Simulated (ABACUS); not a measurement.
**Single-point calculation at one volume of an equation of state of GeSe (part 1 of 3)**

- system: GeSe (Pnma, 8 atoms in the cell)
- method: Kohn-Sham DFT of a periodic cell, PBE, PseudoDojo NC SR 0.4.1 PBE standard, no spin polarisation (ABACUS 3.10.1)

The structure derives from an entry of the Crystallography Open Database. It belongs to a series of runs on one base structure; here: volume scaled by 1.02.

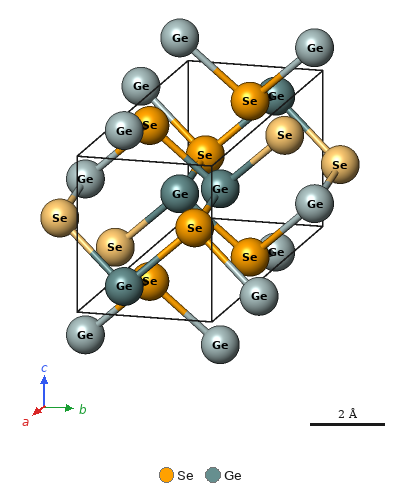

The structure as given in the input (ball-and-stick view of the cell of the calculation, seen slightly off an axis; neighbours outside the cell are drawn fainter). Near neighbours in the crystal (not all of them lie inside the picture): Se has 3 Ge at 2.55 to 2.60 Å; Ge has 3 Se at 2.55 to 2.60 Å.

**Key numbers**

```tsv
quantity	value
outcome	converged
space group (tolerance 0.01 Å)	Pnma (62)
electrons treated	120
free energy	−22919.9955 eV
Fermi energy	9.704 eV
gap on the k-point mesh	0.67 eV
pressure	1.97 GPa
largest force (length of the vector)	0.184 eV/Å
hardware	4 threads of Intel Xeon (Granite Rapids), 16 GiB of memory available, shared host
wall time	2.4 min (CPU time 9.4 min)
peak memory	2.3 GiB
```

**Input file**
```
INPUT_PARAMETERS
suffix              GeSe
calculation         scf
basis_type          pw
pseudo_dir          ./
symmetry            1
dft_functional      pbe
ecutwfc             87
pseudo_rcut         10
nspin               1
nbands              72
ks_solver           dav
smearing_method     fd
smearing_sigma      0.00367493
scf_thr             1e-08
scf_nmax            100
mixing_type         broyden
mixing_beta         0.7
cal_force           1
cal_stress          1
kpar                4
```

**File STRU**
```
ATOMIC_SPECIES
Se 78.9710 Se.upf
Ge 72.6300 Ge.upf

LATTICE_CONSTANT
1.8897261246

LATTICE_VECTORS
10.8614590362 0.0000000000 0.0000000000
0.0000000000 3.8452987505 0.0000000000
0.0000000000 0.0000000000 4.4090074679

ATOMIC_POSITIONS
Direct

Se
0.0
4
0.1480000000 0.2500000000 0.5030000000 1 1 1
0.6480000000 0.2500000000 0.9970000000 1 1 1
0.3520000000 0.7500000000 0.0030000000 1 1 1
0.8520000000 0.7500000000 0.4970000000 1 1 1

Ge
0.0
4
0.8790000000 0.2500000000 0.1060000000 1 1 1
0.3790000000 0.2500000000 0.3940000000 1 1 1
0.6210000000 0.7500000000 0.6060000000 1 1 1
0.1210000000 0.7500000000 0.8940000000 1 1 1
```

**File KPT**
```
K_POINTS
0
Gamma
3 7 6 0 0 0
```

Run as:
```bash
OMP_NUM_THREADS=1 mpirun -np 4 abacus > log
```

**Log**
```
ABACUS v3.10.1

               Atomic-orbital Based Ab-initio Computation at UStc

 ------------------------------------------------------------------------------------

 READING GENERAL INFORMATION
                           global_out_dir = OUT.GeSe/
                           global_in_card = INPUT
                               pseudo_dir = ./
                              orbital_dir =
                                    DSIZE = 4
                                    GSIZE = 1

 READING UNITCELL INFORMATION
                                    ntype = 2
                  lattice constant (Bohr) = 1.88973
              lattice constant (Angstrom) = 1

 READING ATOM TYPE 1
                               atom label = Se
                      L=0, number of zeta = 1
                      L=1, number of zeta = 1
                      L=2, number of zeta = 1
             number of atom for this type = 4

 READING ATOM TYPE 2
                               atom label = Ge
                      L=0, number of zeta = 1
                      L=1, number of zeta = 1
                      L=2, number of zeta = 1
             number of atom for this type = 4

                        TOTAL ATOM NUMBER = 8
DIRECT COORDINATES
    atom                   x                   y                   z     mag                  vx                  vy                  vz
taud_Se1            0.1480000000        0.2500000000        0.5030000000  0.0000        0.0000000000        0.0000000000        0.0000000000
taud_Se2            0.6480000000        0.2500000000        0.9970000000  0.0000        0.0000000000        0.0000000000        0.0000000000
taud_Se3            0.3520000000        0.7500000000        0.0030000000  0.0000        0.0000000000        0.0000000000        0.0000000000
taud_Se4            0.8520000000        0.7500000000        0.4970000000  0.0000        0.0000000000        0.0000000000        0.0000000000
taud_Ge1            0.8790000000        0.2500000000        0.1060000000  0.0000        0.0000000000        0.0000000000        0.0000000000
taud_Ge2            0.3790000000        0.2500000000        0.3940000000  0.0000        0.0000000000        0.0000000000        0.0000000000
taud_Ge3            0.6210000000        0.7500000000        0.6060000000  0.0000        0.0000000000        0.0000000000        0.0000000000
taud_Ge4            0.1210000000        0.7500000000        0.8940000000  0.0000        0.0000000000        0.0000000000        0.0000000000

                          Volume (Bohr^3) = 1242.67
                             Volume (A^3) = 184.144

 Lattice vectors: (Cartesian coordinate: in unit of a_0)
             +10.8615                  +0                  +0
                   +0             +3.8453                  +0
                   +0                  +0            +4.40901
 Reciprocal vectors: (Cartesian coordinate: in unit of 2 pi/a_0)
           +0.0920687                  -0                  +0
                   -0           +0.260058                  -0
                   +0                  -0           +0.226808
 The esolver type has been set to : ksdft_pw

                PAO radial cut off (Bohr) = 10

 Read in pseudopotential file is Se.upf
                     pseudopotential type = NC
          exchange-correlation functional = PBE
                 nonlocal core correction = 1
                        valence electrons = 16
                                     lmax = 2
                           number of zeta = 3
                     number of projectors = 6
                           L of projector = 0
                           L of projector = 0
                           L of projector = 1
                           L of projector = 1
                           L of projector = 2
                           L of projector = 2
                PAO radial cut off (Bohr) = 10

 Read in pseudopotential file is Ge.upf
                     pseudopotential type = NC
          exchange-correlation functional = PBE
                 nonlocal core correction = 1
                        valence electrons = 14
                                     lmax = 2
                           number of zeta = 3
                     number of projectors = 6
                           L of projector = 0
                           L of projector = 0
                           L of projector = 1
                           L of projector = 1
                           L of projector = 2
                           L of projector = 2
     initial pseudo atomic orbital number = 72

 SETUP THE ELECTRONS NUMBER
            electron number of element Se = 16
      total electron number of element Se = 64
            electron number of element Ge = 14
      total electron number of element Ge = 56
            AUTOSET number of electrons:  = 120
                           occupied bands = 60
                                   NBANDS = 72
                                   NLOCAL = 72

%%%%%%%%%%%%%%%%%%%%%%%%%%%%%%%%%%%%%%%%%%%%%%%%%%%%%%%%%%%%%%%%%%%%%%%%%%%%%%%%%%%%%%%%%%%%%%%%%%%%%%%%%%
 Warning: the number of valence electrons in pseudopotential > 6 for Se: [Ar] 3d10 4s2 4p4
 Warning: the number of valence electrons in pseudopotential > 4 for Ge: [Ar] 3d10 4s2 4p2
 Pseudopotentials with additional electrons can yield (more) accurate outcomes, but may be less efficient.
 If you're confident that your chosen pseudopotential is appropriate, you can safely ignore this warning.
%%%%%%%%%%%%%%%%%%%%%%%%%%%%%%%%%%%%%%%%%%%%%%%%%%%%%%%%%%%%%%%%%%%%%%%%%%%%%%%%%%%%%%%%%%%%%%%%%%%%%%%%%%

 SETUP THE PLANE WAVE BASIS
 energy cutoff for charge/potential (unit:Ry) = 348
            fft grid for charge/potential = [ 125, 45, 50 ]
                        fft grid division = [ 1, 1, 1 ]
        big fft grid for charge/potential = [ 125, 45, 50 ]
                                     nbxx = 281250
                                     nrxx = 281250

 SETUP PLANE WAVES FOR CHARGE/POTENTIAL
                    number of plane waves = 136259
                         number of sticks = 4119

 PARALLEL PW FOR CHARGE/POTENTIAL
     PROC   COLUMNS(POT)             PW
        1           4119         136259
 --------------- sum -------------------
        1           4119         136259
                            number of |g| = 18374
                                  max |g| = 31.4764
                                  min |g| = 0

----------- Double Check Mixing Parameters Begin ------------
mixing_type: broyden
mixing_beta: 0.7
mixing_gg0: 1
mixing_gg0_min: 0.1
mixing_ndim: 8
----------- Double Check Mixing Parameters End ------------

 LATTICE VECTORS: (CARTESIAN COORDINATE: IN UNIT OF A0)
             +10.8615                  +0                  +0
                   +0             +3.8453                  +0
                   +0                  +0            +4.40901
                       right hand lattice = 1
                                   NORM_A = 10.8615
                                   NORM_B = 3.8453
                                   NORM_C = 4.40901
                           ALPHA (DEGREE) = 90
                           BETA  (DEGREE) = 90
                           GAMMA (DEGREE) = 90

 The lattice vectors have been changed (STRU_SIMPLE.cif)

(for optimal symmetric configuration:)
                             BRAVAIS TYPE = 8
                     BRAVAIS LATTICE NAME = 08. Orthorhombic P(simple)
                                    ibrav = 8
                                    IBRAV = 8
                                  BRAVAIS = SIMPLE ORTHORHOMBIC CELL
                       LATTICE CONSTANT A = 3.8453
                                B/A RATIO = 1.1466
                                C/A RATIO = 2.82461
Original cell was already a primitive cell.
                        ROTATION MATRICES = 8
              PURE POINT GROUP OPERATIONS = 2
                   SPACE GROUP OPERATIONS = 8
                                       C2 = 0
                                       C3 = 0
                                       C4 = 0
                                       C6 = 0
                                       S1 = 0
                                       S3 = 0
                                       S4 = 0
                                       S6 = 0
                              POINT GROUP = S_2
                                       C2 = 3
                                       C3 = 0
                                       C4 = 0
                                       C6 = 0
                                       S1 = 3
                                       S3 = 0
                                       S4 = 0
                                       S6 = 0
               POINT GROUP IN SPACE GROUP = D_2h

 SETUP K-POINTS
                                    nspin = 1
                   Input type of k points = Monkhorst-Pack(Gamma)
                                   nkstot = 126
                       right hand lattice = 1
(for reciprocal lattice: )
                             BRAVAIS TYPE = 8
                     BRAVAIS LATTICE NAME = 08. Orthorhombic P(simple)
                                    ibrav = 8
                       right hand lattice = 1
(for k-lattice: )
                             BRAVAIS TYPE = 8
                     BRAVAIS LATTICE NAME = 08. Orthorhombic P(simple)
                                    ibrav = 8
                       right hand lattice = 1
                        ROTATION MATRICES = 8
                               nkstot_ibz = 32
K-POINTS REDUCTION ACCORDING TO SYMMETRY
     IBZ    DIRECT_X    DIRECT_Y    DIRECT_Z  WEIGHT  ibz2bz
       1  0.00000000  0.00000000  0.00000000  0.0079       0
       2  0.33333333  0.00000000  0.00000000  0.0159       1
       3  0.00000000  0.14285714  0.00000000  0.0159       3
       4  0.33333333  0.14285714  0.00000000  0.0317       4
       5  0.00000000  0.28571429  0.00000000  0.0159       6
       6  0.33333333  0.28571429  0.00000000  0.0317       7
       7  0.00000000  0.42857143  0.00000000  0.0159       9
       8  0.33333333  0.42857143  0.00000000  0.0317      10
       9  0.00000000  0.00000000  0.16666667  0.0159      21
      10  0.33333333  0.00000000  0.16666667  0.0317      22
      11  0.00000000  0.14285714  0.16666667  0.0317      24
      12  0.33333333  0.14285714  0.16666667  0.0635      25
      13  0.00000000  0.28571429  0.16666667  0.0317      27
      14  0.33333333  0.28571429  0.16666667  0.0635      28
      15  0.00000000  0.42857143  0.16666667  0.0317      30
      16  0.33333333  0.42857143  0.16666667  0.0635      31
      17  0.00000000  0.00000000  0.33333333  0.0159      42
      18  0.33333333  0.00000000  0.33333333  0.0317      43
      19  0.00000000  0.14285714  0.33333333  0.0317      45
      20  0.33333333  0.14285714  0.33333333  0.0635      46
      21  0.00000000  0.28571429  0.33333333  0.0317      48
      22  0.33333333  0.28571429  0.33333333  0.0635      49
      23  0.00000000  0.42857143  0.33333333  0.0317      51
      24  0.33333333  0.42857143  0.33333333  0.0635      52
      25  0.00000000  0.00000000  0.50000000  0.0079      63
      26  0.33333333  0.00000000  0.50000000  0.0159      64
      27  0.00000000  0.14285714  0.50000000  0.0159      66
      28  0.33333333  0.14285714  0.50000000  0.0317      67
      29  0.00000000  0.28571429  0.50000000  0.0159      69
      30  0.33333333  0.28571429  0.50000000  0.0317      70
[... 2 further k points ...]

                               nkstot now = 32
[... K-POINTS DIRECT COORDINATES: 32 rows ...]

           k-point number in this process = 8
       minimum distributed K point number = 8
[... stars of the k points ...]

[... K-POINTS CARTESIAN COORDINATES: 8 rows ...]

[... K-POINTS DIRECT COORDINATES: 8 rows ...]

 SETUP PLANE WAVES FOR WAVE FUNCTIONS
     energy cutoff for wavefunc (unit:Ry) = 87
              fft grid for wave functions = [ 125, 45, 50 ]
                    number of plane waves = 19197
                         number of sticks = 1121

 PARALLEL PW FOR WAVE FUNCTIONS
     PROC   COLUMNS(POT)             PW
        1           1121          19197
 --------------- sum -------------------
        1           1121          19197

 SETUP NONLOCAL PSEUDOPOTENTIALS IN PLANE WAVE BASIS
 Se non-local projectors:
 projector 1 L=0
 projector 2 L=0
 projector 3 L=1
 projector 4 L=1
 projector 5 L=2
 projector 6 L=2
 Ge non-local projectors:
 projector 1 L=0
 projector 2 L=0
 projector 3 L=1
 projector 4 L=1
 projector 5 L=2
 projector 6 L=2
      TOTAL NUMBER OF NONLOCAL PROJECTORS = 144

 Init Non-Local PseudoPotential table :
 Init Non-Local-Pseudopotential done.

                                     npwx = 17060
```
